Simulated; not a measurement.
A structure file:

```xyz
2
Lattice="2.8436 0.0000 0.0000 0.0000 2.8436 0.0000 0.0000 0.0000 3.9257" Properties=species:S:1:pos:R:3 pbc="T T T"
Rh    0.0000    0.0000    0.0000
Rh    1.4218    1.4218    1.9628
```

Q: Before looking at a picture, describe the arrangement of atoms.

A: The element is rhodium. The atoms follow space group I4/mmm (No. 139); the Bravais lattice is body-centred tetragonal. The cell holds two atoms. Rh is coordinated by twelve Rh in a cuboctahedral arrangement at 2.81 to 2.84 Å. The bonds build a three-dimensional framework.

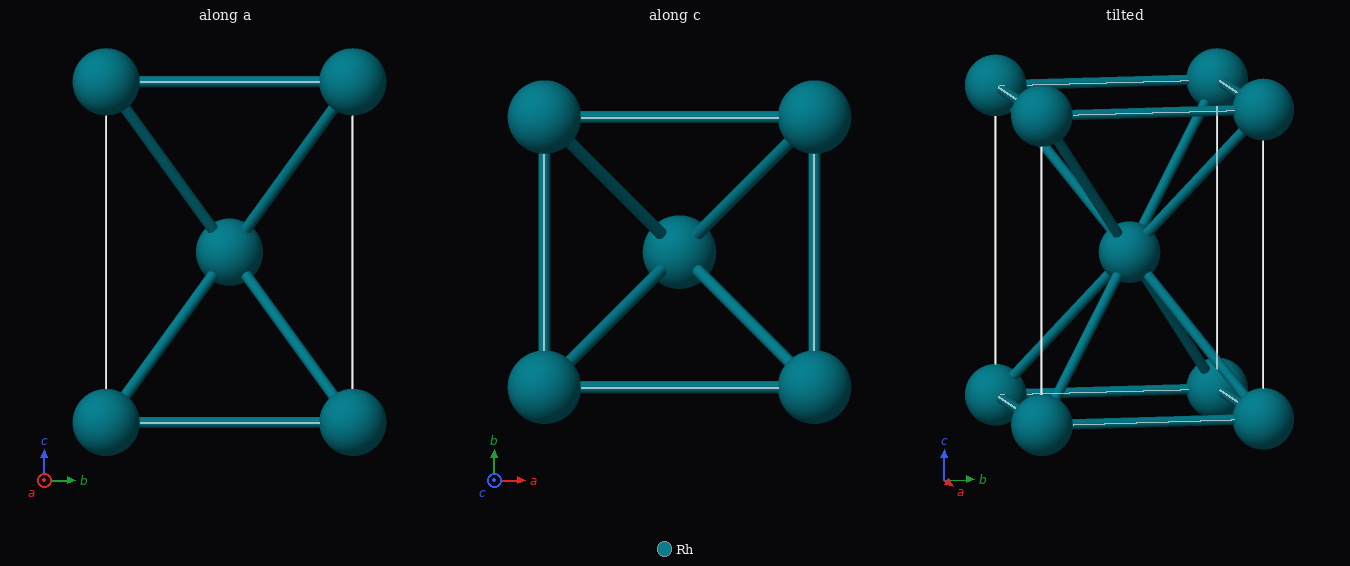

A ball-and-stick rendering, viewed along the a axis, along the c axis and slightly off an axis. The frame is the conventional unit cell; atoms at its boundary are shown with their periodic copies.

Origin of the cell: a structure as deposited in the Crystallography Open Database. The cell was then strained or its atoms displaced on purpose. It went into a calculation with the program.

At this level of theory the cell isn't at rest (stretched, at -23 GPa), so its distances can differ from those at equilibrium, the more so the softer the solid.

The PBE single point behind this took 6.3 s of wall time on 2 threads of Intel Xeon at 2.7 GHz, with a peak memory of 0.56 GiB. The command was `dft run input.yaml --threads 2 --pin off --max-ram 5120MiB --backend cpu --events-out ev --progress --plain --runs-dir out`. The host was shared, and the program was a development build.
